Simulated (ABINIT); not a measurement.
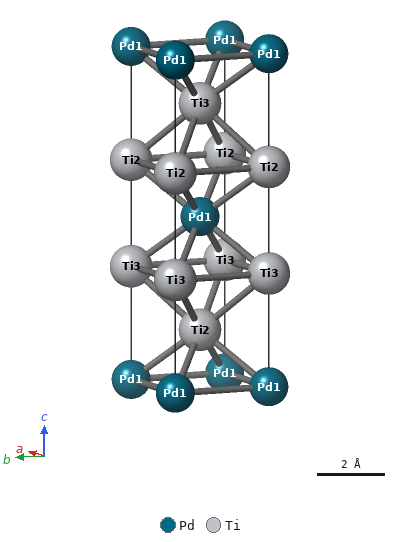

**Figure 1.** The structure as given in the input (ball-and-stick view of the cell 2 times as large as that of the calculation, set on its symmetry axes, seen at an oblique angle; atoms are numbered from 1 in the order of the input).

Positron calculation of Ti₂Pd (part 1 of 2)

System: Ti₂Pd (3 atoms in the cell).
Method: Kohn-Sham DFT of a periodic cell, LDA, JTH PAW LDA v2.0, no spin polarisation (ABINIT 10.8.3).

The structure derives from an entry of the Crystallography Open Database.

**Output**
```
.Version 10.8.3 of ABINIT
 DATASET    1 : space group I4/m m m (#139); Bravais tI (body-center tetrag.)
================================================================================
 Values of the parameters that define the memory need for DATASET  1.
     intxc =       0    ionmov =       0      iscf =      17    lmnmax =      18
     lnmax =       6     mgfft =      40  mpssoang =       3    mqgrid =    3001
     natom =       3  nloc_mem =       2    nspden =       1   nspinor =       1
    nsppol =       1      nsym =      16    n1xccc =       1    ntypat =       2
    occopt =       7   xclevel =       1
       mpw =        1004          nfft =       64000          nkpt =          59
 PAW method is used; the additional fine FFT grid is defined by:
   mgfftf=        54    nfftf =    157464
================================================================================
================================================================================

 DATASET    2 : space group I4/m m m (#139); Bravais tI (body-center tetrag.)
================================================================================
 Values of the parameters that define the memory need for DATASET  2.
     intxc =       0    ionmov =       0      iscf =      17    lmnmax =      18
     lnmax =       6     mgfft =      40  mpssoang =       3    mqgrid =    3001
     natom =       3  nloc_mem =       2    nspden =       1   nspinor =       1
    nsppol =       1      nsym =      16    n1xccc =       1    ntypat =       2
    occopt =       2   xclevel =       1
       mpw =         503          nfft =       64000          nkpt =           1
 PAW method is used; the additional fine FFT grid is defined by:
   mgfftf=        54    nfftf =    157464
================================================================================
================================================================================

--------------------------------------------------------------------------------
------------- Echo of variables that govern the present computation ------------
--------------------------------------------------------------------------------
 -outvars: echo values of preprocessed input variables --------
            acell      1.0358178097E+01  1.0358178097E+01  1.0358178097E+01 Bohr
              amu      1.06420000E+02  4.78800000E+01
             ecut      1.60000000E+01 Hartree
           getden1          0
           getden2          1
                       outvar_i_n : Printing only first  50 k-points.
              ixc           7
      ixcpositron1          1
      ixcpositron2         11
           jdtset        1    2
                       outvar_i_n : Printing only first  50 k-points.
           kptopt1          1
           kptopt2          0
         kptrlatt        8    0    0      0    8    0      0    0    8
          kptrlen1     4.67140298E+01
          kptrlen2     3.00000000E+01
            natom           3
            nband1         26
            nband2          1
           ndtset           2
            ngfft          40      40      40
          ngfftdg          54      54      54
             nkpt1         59
             nkpt2          1
            nline1          4
            nline2         10
           nnsclo1          0
           nnsclo2          2
            nstep          80
             nsym          16
           ntypat           2
                       prtocc : prtvol=0, do not print more k-points.
           occopt1          7
           occopt2          2
        optforces1          2
        optforces2          0
        optstress1          1
        optstress2          0
        pawecutdg      3.20000000E+01 Hartree
         positron1          0
         positron2          1
           prtden1          1
           prtden2          0
        prtebands           0
           prteig           0
            prtwf           0
            rprim     -2.8186683360E-01  2.8186683360E-01  9.1711622830E-01
                       2.8186683360E-01 -2.8186683360E-01  9.1711622830E-01
                       2.8186683360E-01  2.8186683360E-01 -9.1711622830E-01
           shiftk1     0.00000000E+00  0.00000000E+00  0.00000000E+00
           shiftk2     5.00000000E-01  5.00000000E-01  5.00000000E-01
          spgroup         139
           toldfe1     0.00000000E+00 Hartree
           toldfe2     1.00000000E-07 Hartree
           tolvrs1     1.00000000E-10
           tolvrs2     0.00000000E+00
           tsmear1     7.34986000E-03 Hartree
           tsmear2     1.00000000E-02 Hartree
            typat      1  2  2
           useylm           1
                       outvars : Printing only first  50 k-points.
           xangst      0.0000000000E+00  0.0000000000E+00  0.0000000000E+00
                      -1.6407809209E-16  1.8578044436E-16  6.6356399956E+00
                       4.2678510795E-18  6.9121485736E-18  3.4183599977E+00
            xcart      0.0000000000E+00  0.0000000000E+00  0.0000000000E+00
                      -3.1006265732E-16  3.5107415940E-16  1.2539542262E+01
                       8.0650696864E-18  1.3062067746E-17  6.4597641955E+00
             xred      0.0000000000E+00  0.0000000000E+00  0.0000000000E+00
                       6.6000000000E-01  6.6000000000E-01  7.0234149791E-18
                       3.4000000000E-01  3.4000000000E-01  3.6181228680E-18
            znucl       46.00000   22.00000

================================================================================

 chkinp: Checking input parameters for consistency, jdtset=   1.

 chkinp: Checking input parameters for consistency, jdtset=   2.

================================================================================
== DATASET  1 ==================================================================

--- !DatasetInfo
iteration_state: {dtset: 1, }
dimensions: {natom: 3, nkpt: 59, mband: 26, nsppol: 1, nspinor: 1, nspden: 1, mpw: 1004, }
cutoff_energies: {ecut:  16.0, pawecutdg:  32.0, }
electrons: {nelect:   4.20000000E+01, charge:   0.00000000E+00, occopt:   7.00000000E+00, tsmear:   7.34986000E-03, }
meta: {optdriver: 0, ionmov: 0, optcell: 0, iscf: 17, paral_kgb: 0, }
...

 Exchange-correlation functional for the present dataset will be:
  LDA: Perdew-Wang 92 LSD fit to Ceperley-Alder data - ixc=7
  J.P.Perdew and Y.Wang, PRB 45, 13244 (1992)

 Real(R)+Recip(G) space primitive vectors, cartesian coordinates (Bohr,Bohr^-1):
 R(1)= -2.9196269  2.9196269  9.4996532  G(1)=  0.0000000  0.1712548  0.0526335
 R(2)=  2.9196269 -2.9196269  9.4996532  G(2)=  0.1712548  0.0000000  0.0526335
 R(3)=  2.9196269  2.9196269 -9.4996532  G(3)=  0.1712548  0.1712548  0.0000000
 Unit cell volume ucvol=  3.2390857E+02 bohr^3
 Angles (23,13,12)=  1.47256690E+02  1.47256690E+02  4.69838600E+01 degrees

 Coarse grid specifications (used for wave-functions):

 getcut: wavevector=  0.0000  0.0000  0.0000  ngfft=  40  40  40
         ecut(hartree)=     16.000   => boxcut(ratio)=   2.14526

 Fine grid specifications (used for densities):

 getcut: wavevector=  0.0000  0.0000  0.0000  ngfft=  54  54  54
         ecut(hartree)=     32.000   => boxcut(ratio)=   2.04813

--- Pseudopotential description ------------------------------------------------
- pspini: atom type   1  psp file is ./Pd.LDA_PW-JTH.xml
 Pseudopotential format is: paw10
 basis_size (lnmax)=  6 (lmn_size= 18), orbitals=   0   0   1   1   2   2
 Spheres core radius: rc_sph= 2.51164926
 Shapefunction is SIN type: shapef(r)=[sin(pi*r/rshp)/(pi*r/rshp)]**2
 Radius for shape functions =  2.51164926
 Compensation charge density is not taken into account in XC energy/potential

- pspini: atom type   2  psp file is ./Ti.LDA_PW-JTH.xml
 Pseudopotential format is: paw10
 basis_size (lnmax)=  6 (lmn_size= 18), orbitals=   0   0   1   1   2   2
 Spheres core radius: rc_sph= 2.30802695
 Shapefunction is BESSEL type: shapef(r,l)=aa(1,l)*jl(q(1,l)*r)+aa(2,l)*jl(q(2,l)*r)
 Radius for shape functions =  2.01037111
 Compensation charge density is not taken into account in XC energy/potential

   3.97049386E+03                                ecore*ucvol(ha*bohr**3)
--------------------------------------------------------------------------------

================================================================================

--- !BeginCycle
iteration_state: {dtset: 1, }
solver: {iscf: 17, nstep: 80, nline: 4, wfoptalg: 10, }
tolerances: {tolvrs: 1.00E-10, }
...

     iter   Etot(hartree)      deltaE(h)  residm     nres2
 ETOT  1  -237.70019541365    -2.377E+02 4.547E+01 2.781E+02
 ETOT  2  -248.03900568761    -1.034E+01 6.461E-01 4.636E+02
 ETOT  3  -246.77676544893     1.262E+00 1.662E-01 1.222E+02
 ETOT  4  -246.59681669941     1.799E-01 8.171E-02 2.094E+01
 ETOT  5  -246.60497027157    -8.154E-03 3.115E-02 1.517E+01
 ETOT  6  -246.57741904033     2.755E-02 1.396E-02 1.664E+00
 ETOT  7  -246.58192629194    -4.507E-03 3.493E-02 2.235E+00
 ETOT  8  -246.58194126203    -1.497E-05 3.628E-03 2.110E+00
 ETOT  9  -246.58115212612     7.891E-04 6.089E-03 1.661E+00
 ETOT 10  -246.57894620934     2.206E-03 3.011E-03 3.643E-02
 ETOT 11  -246.57940142652    -4.552E-04 2.332E-03 5.236E-02
 ETOT 12  -246.57940699812    -5.572E-06 1.873E-03 2.506E-02
 ETOT 13  -246.57940463027     2.368E-06 1.277E-03 1.564E-02
 ETOT 14  -246.57939819859     6.432E-06 1.090E-03 7.567E-03
 ETOT 15  -246.57939868291    -4.843E-07 7.969E-04 5.962E-03
 ETOT 16  -246.57939398272     4.700E-06 8.031E-04 1.732E-03
 ETOT 17  -246.57939335809     6.246E-07 1.042E-03 2.622E-04
 ETOT 18  -246.57939353929    -1.812E-07 5.916E-04 9.065E-05
 ETOT 19  -246.57939350447     3.482E-08 1.163E-03 3.371E-06
 ETOT 20  -246.57939355718    -5.271E-08 5.886E-04 1.361E-06
 ETOT 21  -246.57939356316    -5.976E-09 1.078E-03 1.897E-06
 ETOT 22  -246.57939356589    -2.733E-09 4.863E-04 4.696E-06
 ETOT 23  -246.57939356507     8.177E-10 8.434E-04 2.038E-06
 ETOT 24  -246.57939356365     1.423E-09 3.457E-04 5.939E-07
 ETOT 25  -246.57939356433    -6.795E-10 5.774E-04 2.113E-06
 ETOT 26  -246.57939356430     2.319E-11 2.213E-04 1.457E-06
 ETOT 27  -246.57939356447    -1.640E-10 3.608E-04 1.517E-06
 ETOT 28  -246.57939356395     5.153E-10 1.325E-04 9.546E-07
 ETOT 29  -246.57939356319     7.661E-10 2.129E-04 2.935E-07
 ETOT 30  -246.57939356308     1.098E-10 7.635E-05 8.063E-08
 ETOT 31  -246.57939356305     2.811E-11 1.215E-04 9.897E-10
 ETOT 32  -246.57939356305    -5.542E-12 5.500E-05 2.390E-09
 ETOT 33  -246.57939356305     3.297E-12 8.942E-05 3.580E-11

 At SCF step   33       nres2   =  3.58E-11 < tolvrs=  1.00E-10 =>converged.

 Cartesian components of stress tensor (hartree/bohr^3)
  sigma(1 1)=  2.70176715E-04  sigma(3 2)=  0.00000000E+00
  sigma(2 2)=  2.70176715E-04  sigma(3 1)=  0.00000000E+00
  sigma(3 3)=  3.14623442E-04  sigma(2 1)=  0.00000000E+00

--- !ResultsGS
iteration_state: {dtset: 1, }
comment   : Summary of ground state results
lattice_vectors:
- [ -2.9196269,   2.9196269,   9.4996532, ]
- [  2.9196269,  -2.9196269,   9.4996532, ]
- [  2.9196269,   2.9196269,  -9.4996532, ]
lattice_lengths: [  10.35818,   10.35818,   10.35818, ]
lattice_angles: [147.257, 147.257,  46.984, ] # degrees, (23, 13, 12)
lattice_volume:   3.2390857E+02
convergence: {deltae:  3.297E-12, res2:  3.580E-11, residm:  8.942E-05, diffor: null, }
etotal    :  -2.46579394E+02
entropy   :   0.00000000E+00
fermie    :   3.47638727E-01
cartesian_stress_tensor: # hartree/bohr^3
- [  2.70176715E-04,   0.00000000E+00,   0.00000000E+00, ]
- [  0.00000000E+00,   2.70176715E-04,   0.00000000E+00, ]
- [  0.00000000E+00,   0.00000000E+00,   3.14623442E-04, ]
pressure_GPa:  -8.3848E+00
xred      :
- [  0.0000E+00,   0.0000E+00,   0.0000E+00, Pd]
- [  6.6000E-01,   6.6000E-01,   7.0234E-18, Ti]
- [  3.4000E-01,   3.4000E-01,   3.6181E-18, Ti]
cartesian_forces: # hartree/bohr
- [ -1.15648232E-18,   1.44098438E-30,  -5.78241159E-19, ]
- [  7.33704443E-19,   1.89018676E-18,   1.10553747E-02, ]
- [  4.22777874E-19,  -1.89018676E-18,  -1.10553747E-02, ]
force_length_stats: {min:   1.29298654E-18, max:   1.10553747E-02, mean:   7.37024977E-03, }
...

 Integrated electronic density in atomic spheres:
 ------------------------------------------------
 Atom  Sphere_radius  Integrated_density
    1        2.51165         17.03400850
    2        2.30803         10.16513457
    3        2.30803         10.16513457

================================================================================

 ----iterations are completed or convergence reached----

 Mean square residual over all n,k,spin=   16.157E-08; max=  89.422E-06
 reduced coordinates (array xred) for    3 atoms
       0.000000000000      0.000000000000      0.000000000000
       0.660000000000      0.660000000000      0.000000000000
       0.340000000000      0.340000000000      0.000000000000
 rms dE/dt=  8.5750E-02; max dE/dt=  1.0502E-01; dE/dt below (all hartree)
    1      -0.000000000000     -0.000000000000     -0.000000000000
    2      -0.105022225563     -0.105022225563      0.105022225563
    3       0.105022225563      0.105022225563     -0.105022225563

 cartesian coordinates (angstrom) at end:
    1      0.00000000000000     0.00000000000000     0.00000000000000
    2     -0.00000000000000     0.00000000000000     6.63563999561125
    3      0.00000000000000     0.00000000000000     3.41835999773913

 cartesian forces (hartree/bohr) at end:
    1     -0.00000000000000     0.00000000000000    -0.00000000000000
    2      0.00000000000000     0.00000000000000     0.01105537465790
    3      0.00000000000000    -0.00000000000000    -0.01105537465790
 frms,max,avg= 5.2115536E-03 1.1055375E-02   0.000E+00  0.000E+00  0.000E+00 h/b
```

The ABINIT run behind this (3 atoms in its input) needed 4 min (wall time) on one thread of Arm Neoverse V2. Launch command: `abinit run.abi > log 2>&1`. The host was shared with other jobs, which can slow a run.
